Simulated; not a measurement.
System: SrMgH$_{4}$.

The calculation's input:

```
crystal:
  lattice:
    - [1.96901226, -6.6393512128, 0.0]
    - [1.96901226, 6.6393512128, 0.0]
    - [0.0, 0.0, 5.5265285176]
  atoms:
    - { symbol: Sr, position: [0.1506030665, 0.8493969335, 0.2449293706] }
    - { symbol: Sr, position: [0.8493969335, 0.1506030665, 0.7449293706] }
    - { symbol: Mg, position: [0.4150248822, 0.5849751178, 0.2886488907] }
    - { symbol: Mg, position: [0.5849751178, 0.4150248822, 0.7886488907] }
    - { symbol: H, position: [0.331615877, 0.668384123, 0.010676358] }
    - { symbol: H, position: [0.668384123, 0.331615877, 0.510676358] }
    - { symbol: H, position: [0.2984731266, 0.7015268734, 0.4955996595] }
    - { symbol: H, position: [0.7015268734, 0.2984731266, 0.9955996595] }
    - { symbol: H, position: [0.0726844101, 0.9273155899, 0.8234262585] }
    - { symbol: H, position: [0.9273155899, 0.0726844101, 0.3234262585] }
    - { symbol: H, position: [0.5416098537, 0.4583901463, 0.1357184727] }
    - { symbol: H, position: [0.4583901463, 0.5416098537, 0.6357184727] }
kpoints:
  mp_grid: { grid: [6, 6, 4] }
hamiltonian:
  xc: r2scan
  dispersion: rvv10
scf:
  occupations: { method: fermi_dirac, width: 0.03 }
relax:
  f_tol: 0.01
  cell: {}
  max_steps: 120
output:
  write_density: true
  write_potential: true
  elf: true
  volumetric_format: npy
```

Launched as:

```sh
dft run input.yaml --threads 4 --pin off --max-ram 4608MiB --backend cpu --events-out ev --progress --plain --runs-dir out
```

Below, planes, directions and counts refer to the conventional cell (a = 3.95 Å, b = 13.43 Å, c = 5.53 Å, α = 90.00°, β = 90.00°, γ = 90.00°).

The fields are those of the run's last geometry, not of the input's.

Space group Cmc2₁; a cell that goes back to a database of computed crystals (as listed there, or changed since), not necessarily the ambient phase; started from the database structure prototype, which need not be the ambient phase.

Level of theory: DFT, r2SCAN+rVV10, plane waves, PAW.

What will maps of the valence pseudo-density and electron localisation function show?

Answer. Mg–H (1.99 Å): the density is about 0.18 e/Å³ at the midpoint; the ELF climbs to about 1 towards the hydrogen: an ionic contact to a hydride ion.

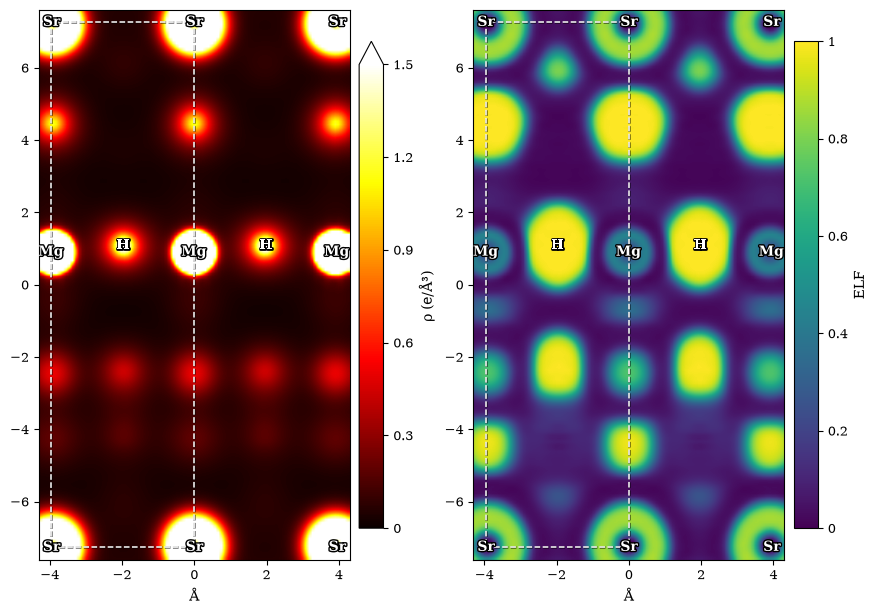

Computed valence pseudo-density and electron localisation function on the (011̄) plane of the conventional cell, in this order. Atoms just off the plane (H, 0.3 Å away) can leave unmarked features too.

Core electrons are frozen (PAW), and the valence fields are smoothed inside the atomic spheres.

Run time: the r2SCAN+rVV10 relaxation behind this (12 atoms in its input) took 98 s on 4 threads of Arm Neoverse V2, with a peak memory of 1.2 GiB. The host was shared, and the program was a development build.
